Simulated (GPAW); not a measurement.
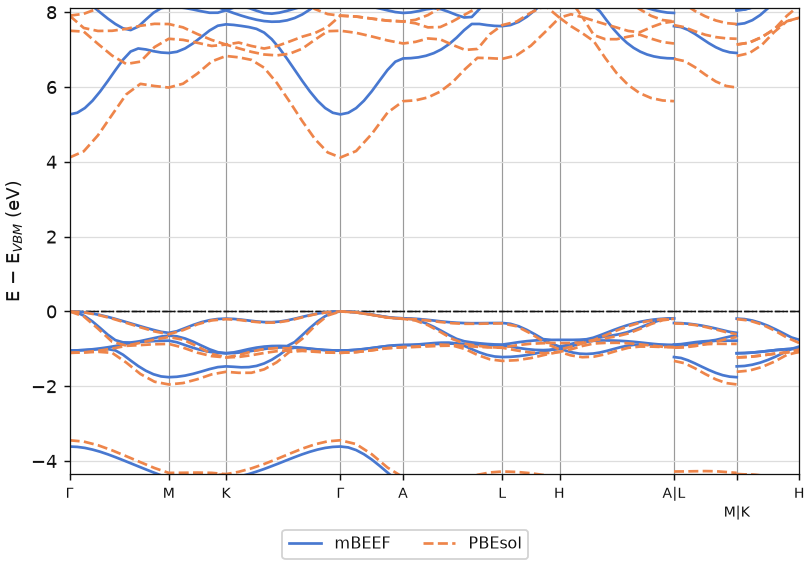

Band structures of CaH2O2, space group P-3m1, 5 atoms in the cell (a = 3.589 Å, c = 4.911 Å (hexagonal axes)), by two methods on the same cell. Each is counted from its own valence-band top.

**How do the methods compare?**

mBEEF gives a gap of 5.27 eV along the path and PBEsol gives a gap of 4.12 eV along the path.

Settings. mBEEF: GPAW PAW data sets (gpaw-data 1.2.1), no spin polarisation, no spin-orbit coupling, 5×5×4 k mesh, 800 eV cutoff, Fermi-Dirac smearing of 0.05 eV (GPAW). PBEsol: PAW data sets generated in the run's folder for this functional, no spin polarisation, no spin-orbit coupling, 7×7×5 k mesh, 800 eV cutoff, Fermi-Dirac smearing of 0.05 eV (GPAW).

mBEEF: the k mesh is coarse. mBEEF: the PAW data sets were made with another functional. LDA, GGA and most meta-GGA functionals understate gaps.

Of two timed runs behind this (inputs of 5 atoms), the shorter needed 75 s of wall time and the longer 4.5 min, on one thread of Arm Neoverse V2 or Intel Xeon Platinum 8488C (Sapphire Rapids). The hosts were shared with other jobs.
